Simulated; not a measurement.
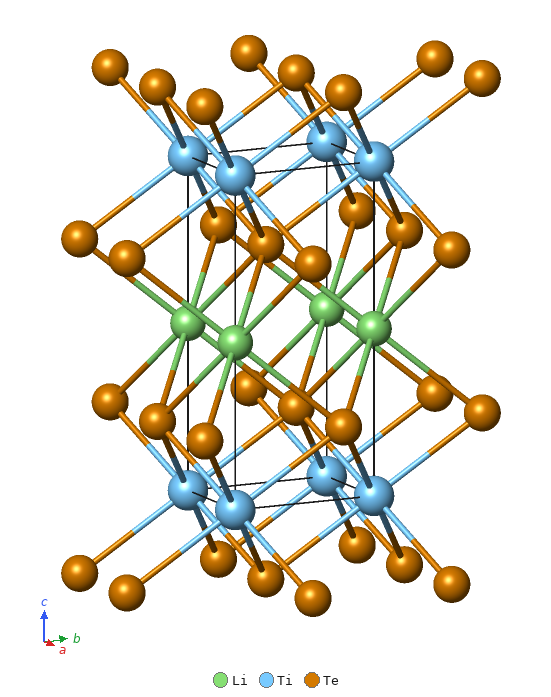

A ball-and-stick rendering, viewed slightly off an axis. The frame is the simulation cell; atoms at its boundary are shown with their periodic copies. Some neighbours outside the box are added.

```yaml
crystal:
  lattice:
    - [3.97377, 0.00000, 0.00000]
    - [-1.98689, 3.44139, 0.00000]
    - [0.00000, 0.00000, 6.90882]
  atoms:
    - { symbol: Li, position: [0.00000, 0.00000, 0.50000] }
    - { symbol: Ti, position: [0.00000, 0.00000, 0.00000] }
    - { symbol: Te, position: [0.33333, 0.66667, 0.23961] }
    - { symbol: Te, position: [0.66667, 0.33333, 0.76039] }
```

Theory: DFT PBE, scalar-relativistic, plane waves, PAW. Numerical settings: a cutoff energy of 420 eV, 12×12×6 k-mesh, Gaussian smearing of 0.1 eV, collinear spins. The state is ferromagnetic.

### How charged are the atoms, by the Bader scheme?

Li +0.87 e; Ti +1.33 e; Te -1.10 e.

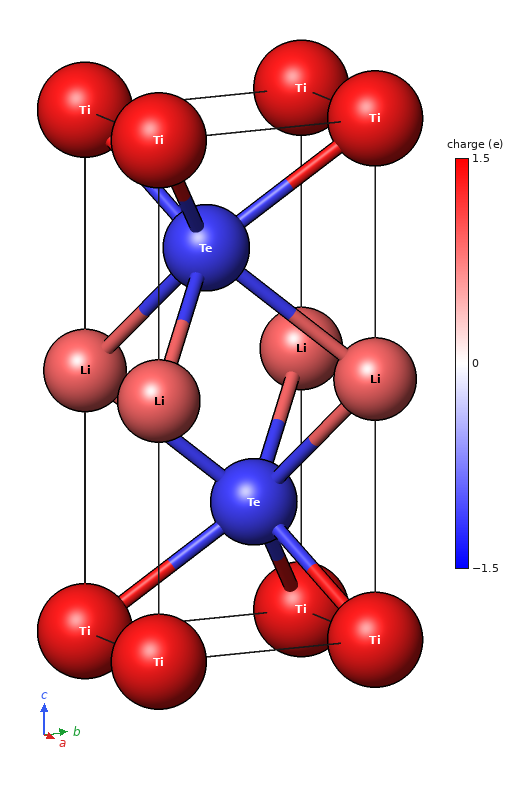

The atoms coloured by those charges.

The structure was taken from a structure listed in the Materials Project. Earlier steps of the study may have refined or changed the cell and positions. It went into a calculation with the program.

Run time: the run behind this (4 atoms in its input, 3 SCF iterations) needed 3.3 min of wall time on one thread (processor not recorded). Launch command: `dft run input.yaml --threads 1 --pin off --max-ram 2560MiB --backend cpu --events-out ev --progress --plain --runs-dir out`. The program was a development build.
